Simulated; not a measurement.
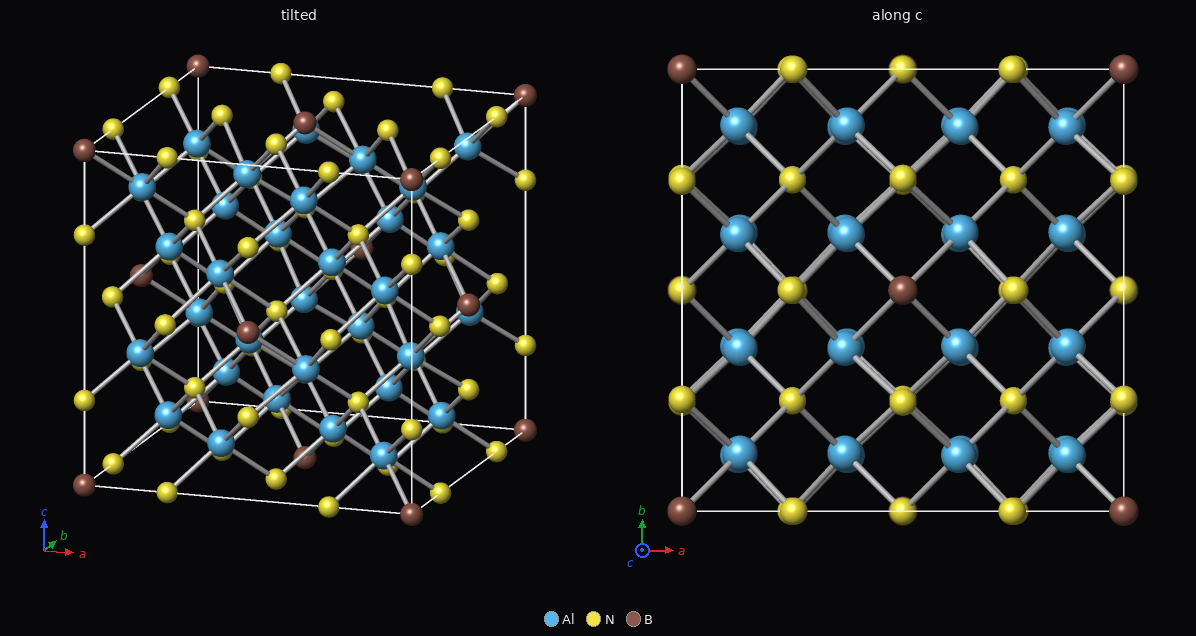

View slightly off an axis and along the c axis, drawn as a ball-and-stick model. Atoms at the boundary of the conventional unit cell (the box) are drawn once for each face, edge or corner they touch. Cell: a = 8.806 Å, b = 8.806 Å, c = 8.806 Å, α = 90.00°, β = 90.00°, γ = 90.00°.

- Formula: Al8BN8.
- Space group: F-43m (No. 216). Lattice: face-centred cubic.
- Counting shared atoms by their share gives 32 Al, 4 B, 32 N, or 68 atoms.
- The neighbours of N are four Al in a tetrahedral arrangement at about 1.8 to 2.0 Å. Around each B lie four Al in a tetrahedral arrangement at about 2.0 Å. Al takes two kinds of site: 16e with four N in a tetrahedral arrangement at about 1.9 Å; 16e with four N and one B (about 1.8 to 2.0 Å to N, 2.0 Å to B).
- The bonds build a three-dimensional framework.

It goes back to a structure listed in the Materials Project, repeated into a supercell with a point defect put in. The atoms were relaxed in a fixed cell with DFT PBE, scalar-relativistic, plane waves, PAW.

Time and hardware: the PBE relaxation behind this (17 atoms in its input) took 2.2 s of wall time on 4 threads of Arm Neoverse V2, with a peak memory of 0.44 GiB. The host was shared, so the time is rough. The program was a development build.
